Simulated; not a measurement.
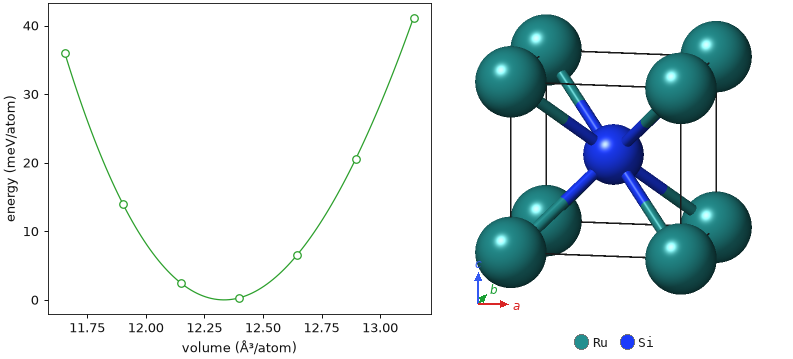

The figure shows the energy against volume for SiRu, space group Pm-3m (No. 221). The conventional cell is drawn beside the plot.

Starting cell:
```
Ru Si
1.0
     2.91612    0.00000    0.00000
     0.00000    2.91612    0.00000
     0.00000    0.00000    2.91612
Ru Si
1 1
Direct
  0.00000 0.00000 0.00000
  0.50000 0.50000 0.50000
```

Method: all-electron LAPW DFT, no spin polarisation; energies at scaled volumes of the given cell, shape and fractions fixed, counted from the fit's minimum, third-order Birch-Murnaghan fit. Level: PBEsol.

```
         setting                                   value
          k mesh                                   9×9×9
     occupations                             Fermi–Dirac
  smearing width                                 0.05 eV
      potentials  all electron LAPW, scalar relativistic
program settings               basis error eV/atom 0.001
```

This calculation gives: equilibrium volume 12.33 Å³/atom and bulk modulus 278 GPa.

Now the level changes from PBEsol to LDA. Predict the effect.

The equilibrium volume falls from 12.33 to 12.13 Å³/atom (−1.6 %) and the bulk modulus rises from 278 to 291 GPa (+4.7 %).

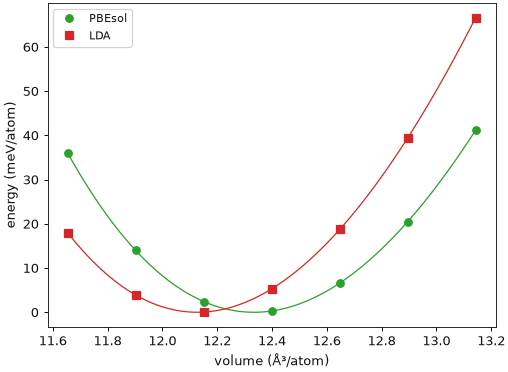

The two results together.

V0 and the bulk modulus come from third-order Birch–Murnaghan fits.

Wall-clock times with 2 atoms in the input: PBEsol equation of state, 1.8 min; LDA equation of state, 2.1 min. They ran on one thread of Intel Xeon at 2.5 GHz (Skylake/Cascade Lake). This isn't a like-for-like benchmark. The hosts were shared, so the times are rough. The program was a development build.
